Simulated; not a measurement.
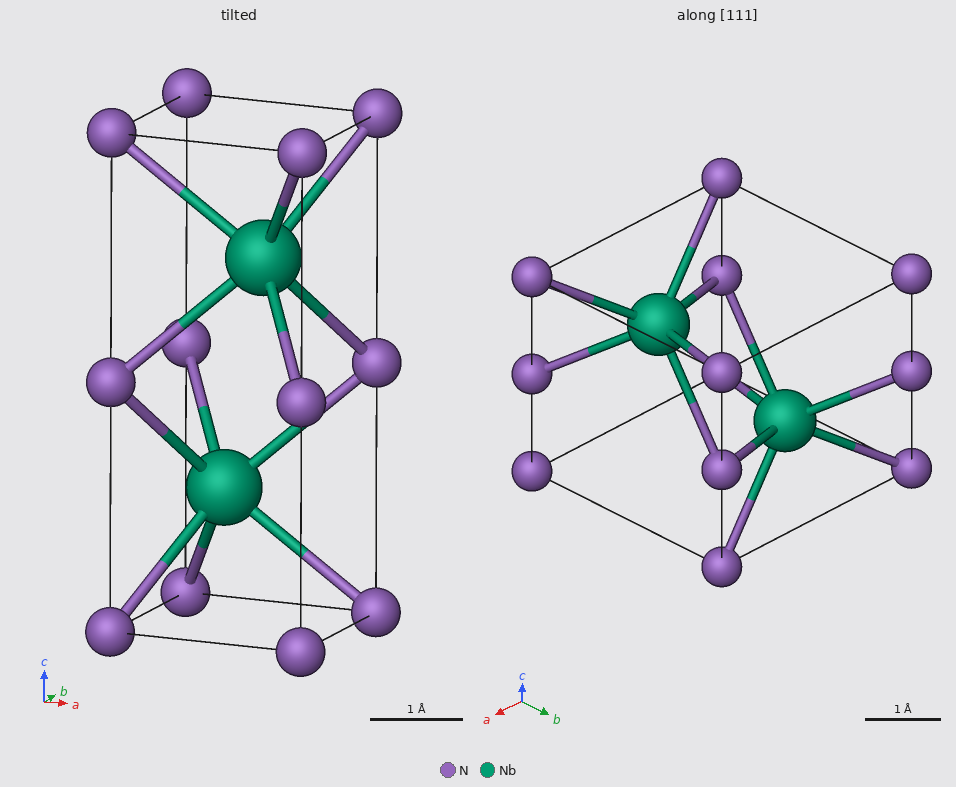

View slightly off an axis and along [111], drawn as a ball-and-stick model. Atoms at the boundary of the unit cell (the box) are drawn once for each face, edge or corner they touch. Cell: a = 2.968 Å, b = 2.929 Å, c = 5.539 Å, α = 89.36°, β = 88.27°, γ = 118.70°.

What structure is drawn here?

This is NbN. Strictly the space group is P-1 (No. 2, within 0.01 Å). It is a distorted form of a primitive hexagonal structure, space group P6_3/mmc (No. 194) within 0.45 Å: anti-NiAs type. With Z = 2, the cell contains 2 Nb, 2 N.

The structure comes from a structure as deposited in the Crystallography Open Database. The cell was then strained or its atoms displaced on purpose. The program was used for an electronic-structure calculation on it.

At this level of theory the cell isn't at rest (compressed, at 6 GPa), so its distances can differ from those at equilibrium, the more so the softer the solid.

The run behind this (4 atoms in its input) took 25 s of wall time on one thread of Intel Xeon Platinum 8488C (Sapphire Rapids), with a peak memory of 0.76 GiB. The host was shared, and the program was a development build.
